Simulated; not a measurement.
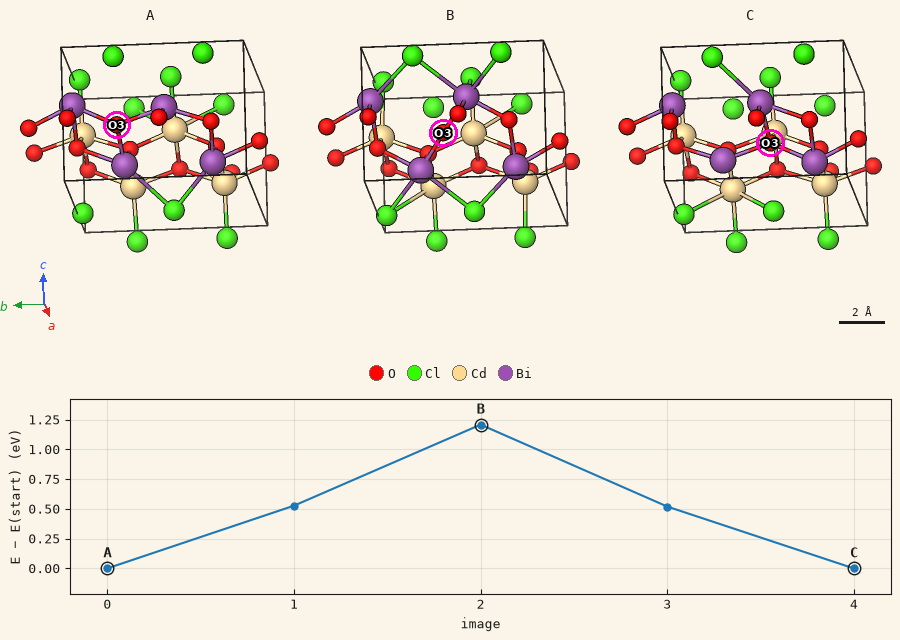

NEB run on a defect cell of composition Cd$_{4}$Bi$_{4}$Cl$_{4}$O$_{7}$ with an O vacancy (19 atoms in the cell). Images are numbered from 0 (start) to 4 (end). Frames A to C are images 0, 2, 4. Style: ball-and-stick. Shown: the simulation cell (origin moved), from a free direction. The moving atom is ringed, with any periodic copies. Bonds to atoms that aren't drawn are left out.

Theory: DFT, PAW plane waves, PBE.

Input file:
```yaml
crystal:
  lattice:
    - [7.60760801, 0.0, 0.0]
    - [0.0, 8.30101344, 0.0]
    - [-1.21422148, 0.0, 5.95263895]
  atoms:
    - { symbol: O, position: [0.86793231, 0.12323123, 0.50935578] }
    - { symbol: O, position: [0.13408029, 0.37583955, 0.49041169] }
    - { symbol: O, position: [0.39576017, 0.12429223, 0.55793897] }
    - { symbol: O, position: [0.59552188, 0.37683689, 0.44245514] }
    - { symbol: Cl, position: [0.81794825, 0.37653789, 0.04022276] }
    - { symbol: Cl, position: [0.17705262, 0.12576753, 0.95912441] }
    - { symbol: Cd, position: [0.91522696, 0.37905078, 0.66082758] }
    - { symbol: Cd, position: [0.09399986, 0.12695181, 0.33793166] }
    - { symbol: Bi, position: [0.59751959, 0.12696351, 0.31028577] }
    - { symbol: Bi, position: [0.40856336, 0.37506073, 0.69133332] }
    - { symbol: O, position: [0.86037433, 0.62365308, 0.51077545] }
    - { symbol: O, position: [0.13472889, 0.87210343, 0.49109053] }
    - { symbol: O, position: [0.39984912, 0.62200077, 0.54791492] }
    - { symbol: Cl, position: [0.81490612, 0.8744755, 0.03507207] }
    - { symbol: Cl, position: [0.18348511, 0.61909251, 0.96382396] }
    - { symbol: Cd, position: [0.9102034, 0.87538866, 0.66140356] }
    - { symbol: Cd, position: [0.09110382, 0.62673068, 0.33818283] }
    - { symbol: Bi, position: [0.59529844, 0.62994749, 0.31245978] }
    - { symbol: Bi, position: [0.40616678, 0.87936439, 0.69127563] }
kpoints:
  mp_grid: { grid: [2, 2, 3] }
magnetization:
  spin_polarized: false
scf:
  occupations: { method: fermi_dirac, width: 0.1 }
hamiltonian:
  pseudopotentials: { kind: paw }
  xc: pbe
basis:
  ecutwfc: 420
neb:
  images: 3
  relax_end_points: true
  climbing: true
  f_tol: 0.1
  max_iterations: 40
  order_check: false
  final_atoms:
    - { symbol: O, position: [0.86793231, 0.12323123, 0.50935578] }
    - { symbol: O, position: [0.13408029, 0.37583955, 0.49041169] }
    - { symbol: O, position: [0.6030884, -0.12588637, 0.44504175] }
    - { symbol: O, position: [0.59552188, 0.37683689, 0.44245514] }
    - { symbol: Cl, position: [0.81794825, 0.37653789, 0.04022276] }
    - { symbol: Cl, position: [0.17705262, 0.12576753, 0.95912441] }
    - { symbol: Cd, position: [0.91522696, 0.37905078, 0.66082758] }
    - { symbol: Cd, position: [0.09399986, 0.12695181, 0.33793166] }
    - { symbol: Bi, position: [0.59751959, 0.12696351, 0.31028577] }
    - { symbol: Bi, position: [0.40856336, 0.37506073, 0.69133332] }
    - { symbol: O, position: [0.86037433, 0.62365308, 0.51077545] }
    - { symbol: O, position: [0.13472889, 0.87210343, 0.49109053] }
    - { symbol: O, position: [0.39984912, 0.62200077, 0.54791492] }
    - { symbol: Cl, position: [0.81490612, 0.8744755, 0.03507207] }
    - { symbol: Cl, position: [0.18348511, 0.61909251, 0.96382396] }
    - { symbol: Cd, position: [0.9102034, 0.87538866, 0.66140356] }
    - { symbol: Cd, position: [0.09110382, 0.62673068, 0.33818283] }
    - { symbol: Bi, position: [0.59529844, 0.62994749, 0.31245978] }
    - { symbol: Bi, position: [0.40616678, 0.87936439, 0.69127563] }
```

Command:
```bash
dft run input.yaml --threads 4 --pin off --max-ram 8192MiB --backend cpu --events-out ev --progress --plain --runs-dir out
```

Read off the barrier and say what moves.

It is a vacancy jump: a nearby atom moves into the empty site and leaves its own site empty. An O atom travels furthest, 2.80 Å from end to end, along [2 −3 −1], on a path that bends up to 0.16 Å away from the straight line. At the highest image its nearest neighbour (Bi) is 2.10 Å away, against 2.20 Å at the start, and the surrounding atoms stand up to 0.46 Å off the mean of their end positions. The barrier is about 1.21 eV in both directions, with image 2 at the top; the ends have nearly the same energy. The band converged in 9 iterations. The largest component of the band force went from 14 to 0.075 eV/Å. The climbing image converged on the top of the path. Its curvatures weren't checked. The force threshold of 0.1 eV/Å is loose, so the barrier is approximate.

Limits of the set-up: the k-point mesh may be coarse for a cell with partly filled bands; the periodic images lie only 6.1 Å apart, so the values are limited by the cell's size.

The run took 7.7 min on 4 threads of Arm Neoverse V2, with other jobs on the host, peak memory 2.2 GiB.
